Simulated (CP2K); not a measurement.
**Energy of SrNbO₃ along an even scaling of the cell**

System: SrNbO₃ (Pm-3m, 5 atoms in the cell).
Method: Kohn-Sham DFT of a periodic cell, LDA, GTH-PADE with UZH-TZVP basis, no spin polarisation (CP2K 2026.2).

The 6 runs differ only in the geometry, by an even scaling of the cell at fixed fractional positions. The structure derives from a Materials Project entry.

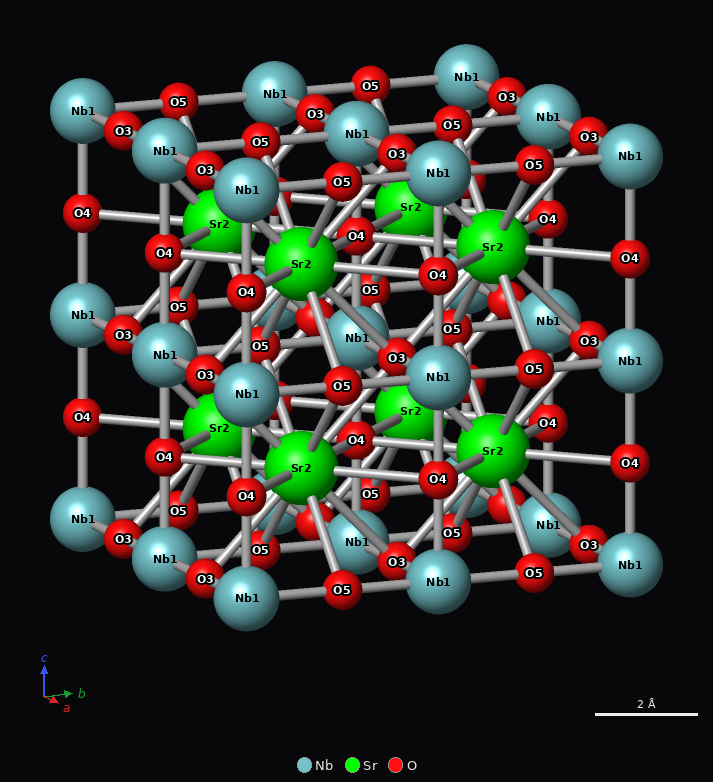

Figure 1. The structure of run 4 (ball-and-stick view of the cell of the calculation, repeated 2 × 2 × 2, seen slightly off an axis; atoms are numbered from 1 in the order of the input).

### Input of run 4
```
&GLOBAL
  PROJECT srnbo3_eos
  RUN_TYPE ENERGY_FORCE
  PRINT_LEVEL LOW
&END GLOBAL
&FORCE_EVAL
  METHOD QS
  STRESS_TENSOR ANALYTICAL
  &DFT
    BASIS_SET_FILE_NAME BASIS_MOLOPT_UZH
    POTENTIAL_FILE_NAME GTH_POTENTIALS
    WFN_RESTART_FILE_NAME previous-RESTART.kp
    &MGRID
      CUTOFF 600
      REL_CUTOFF 60
      NGRIDS 4
    &END MGRID
    &QS
      METHOD GPW
      EPS_DEFAULT 1.0E-9
    &END QS
    &KPOINTS
      SCHEME MONKHORST-PACK 7 7 7
      GAMMA_CENTERED T
      SYMMETRY T
      SYMMETRY_BACKEND SPGLIB
    &END KPOINTS
    &SCF
      SCF_GUESS RESTART
      EPS_SCF 1.0E-6
      MAX_SCF 100
      ADDED_MOS 19
      CHOLESKY OFF
      EPS_EIGVAL 1.0E-7
      &DIAGONALIZATION ON
        ALGORITHM STANDARD
      &END DIAGONALIZATION
      &MIXING ON
        METHOD BROYDEN_MIXING
        ALPHA 0.4
        BETA 1.5
        NBUFFER 8
      &END MIXING
      &SMEAR ON
        METHOD FERMI_DIRAC
        ELECTRONIC_TEMPERATURE 580.23
      &END SMEAR
    &END SCF
    &XC
      &XC_FUNCTIONAL
        &LDA_X
        &END LDA_X
        &LDA_C_PW
        &END LDA_C_PW
      &END XC_FUNCTIONAL
    &END XC
    &PRINT
      &KPOINTS ON
      &END KPOINTS
      &MULLIKEN ON
      &END MULLIKEN
      &MO ON
        ENERGIES T
        OCCUPATION_NUMBERS T
        &EACH
          QS_SCF 0
        &END EACH
        ADD_LAST NUMERIC
      &END MO
    &END PRINT
  &END DFT
  &SUBSYS
    &CELL
      A 4.0966421300 0.0000000000 0.0000000000
      B 0.0000000000 4.0966421300 0.0000000000
      C 0.0000000000 0.0000000000 4.0966421300
      PERIODIC XYZ
    &END CELL
    &COORD
      SCALED
      Nb  0.0000000000 0.0000000000 0.0000000000
      Sr  0.5000000000 0.5000000000 0.5000000000
      O   0.5000000000 0.0000000000 0.0000000000
      O   0.0000000000 0.0000000000 0.5000000000
      O   0.0000000000 0.5000000000 0.0000000000
    &END COORD
    &KIND Nb
      BASIS_SET TZVP-MOLOPT-PBE-GTH-q13
      POTENTIAL GTH-PADE-q13
    &END KIND
    &KIND Sr
      BASIS_SET TZVP-MOLOPT-PBE-GTH-q10
      POTENTIAL GTH-PADE-q10
    &END KIND
    &KIND O
      BASIS_SET TZVP-MOLOPT-PBE-GTH-q6
      POTENTIAL GTH-PADE-q6
    &END KIND
    &PRINT
      &ATOMIC_COORDINATES ON
      &END ATOMIC_COORDINATES
      &CELL ON
      &END CELL
    &END PRINT
  &END SUBSYS
  &PRINT
    &FORCES ON
    &END FORCES
    &STRESS_TENSOR ON
    &END STRESS_TENSOR
  &END PRINT
&END FORCE_EVAL
```

Command:
```bash
OMP_NUM_THREADS=1 mpirun -n 2 cp2k.psmp -i srnbo3_eos.inp -o srnbo3_eos.out
```

Lattice vectors (Å) and fractional positions of run 4:
```
   4.096642    0.000000    0.000000
   0.000000    4.096642    0.000000
   0.000000    0.000000    4.096642
Nb  0.000000  0.000000  0.000000
Sr  0.500000  0.500000  0.500000
O   0.500000  0.000000  0.000000
O   0.000000  0.000000  0.500000
O   0.000000  0.500000  0.000000
```

Run 5 differs from it as follows:
```diff
-      A 4.0966421300 0.0000000000 0.0000000000
-      B 0.0000000000 4.0966421300 0.0000000000
-      C 0.0000000000 0.0000000000 4.0966421300
+      A 4.1232444476 0.0000000000 0.0000000000
+      B 0.0000000000 4.1232444476 0.0000000000
+      C 0.0000000000 0.0000000000 4.1232444476
```

### Results, with one run withheld

| run | volume per atom (Å³) | free energy per atom, from the lowest run given (meV) | pressure (GPa) |
| --- | --- | --- | --- |
| 1 | 12.672 | 0.22 | 2.29 |
| 2 | 12.942 | 0.00 | −1.96 |
| 3 | 13.211 | 6.56 | −5.77 |
| 4 | 13.750 | 37.33 | −12.20 |
| 5 | 14.020 | ? | ? |
| 6 | 14.290 | 87.36 | −17.33 |

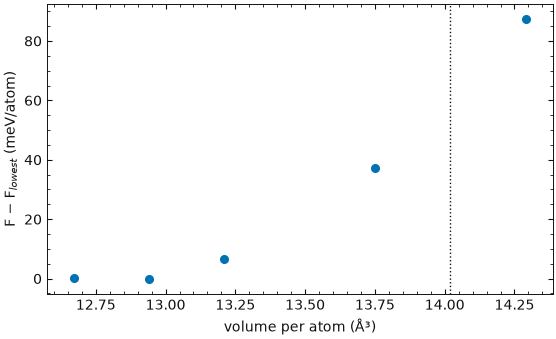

Figure 2. Free energy per atom of the runs given; the dotted line marks run 5.

Fit the runs given and predict run 5.

A cubic polynomial in V^(−2/3) (the Birch–Murnaghan form), fitted to the 5 runs given, misses them by at most 0.02 meV per atom. With x = V^(−2/3) − 0.17768 Å⁻², it reads F = 12.492 − 5368.8 x + 5.3637e+05 x² + 1.0741e+06 x³ (meV per atom). At run 5 it gives 60.22 meV per atom, and the run itself gives 60.20. The slope of the fit gives a pressure −dF/dV of −14.90 GPa there, and the run prints −14.91 GPa. The fit has its minimum at 12.815 Å³ per atom, where V d²F/dV² gives 205 GPa: the bulk modulus at this level, since symmetry fixes the shape and the positions.

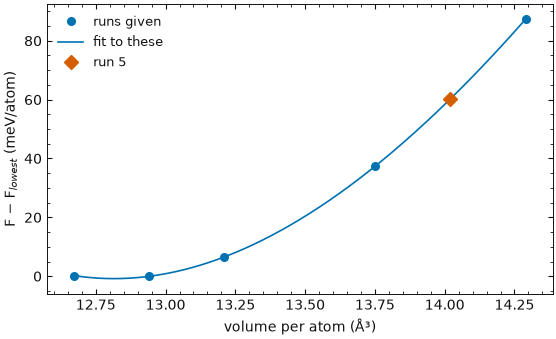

Figure 3. The fit and the withheld run.

### Some lines of the output (run 5)
```
[...]
 CELL| Volume [angstrom^3]:                                            70.099876
 CELL_REF| Volume [angstrom^3]:                                        70.099876
                        Smear method:                                FERMI_DIRAC
  Step     Update method      Time    Convergence         Total energy    Change
  Fermi energy:                                                 0.36376528419022
  Total energy:                                              -136.25612075051649
  Total energy (extrapolated to T->0):                       -136.25595226805484
 MO| E(Fermi):            0.363765 a.u.          9.898557 eV
```

Notes: The cell holds an odd number of electrons but the run has no spin polarisation.

Run times: 6 timed runs behind this (LDA single point; inputs of 5 atoms) took 26 to 45 s of wall time each (median 31 s), on 2 MPI ranks of Arm Neoverse V2. The hosts were shared with other jobs.
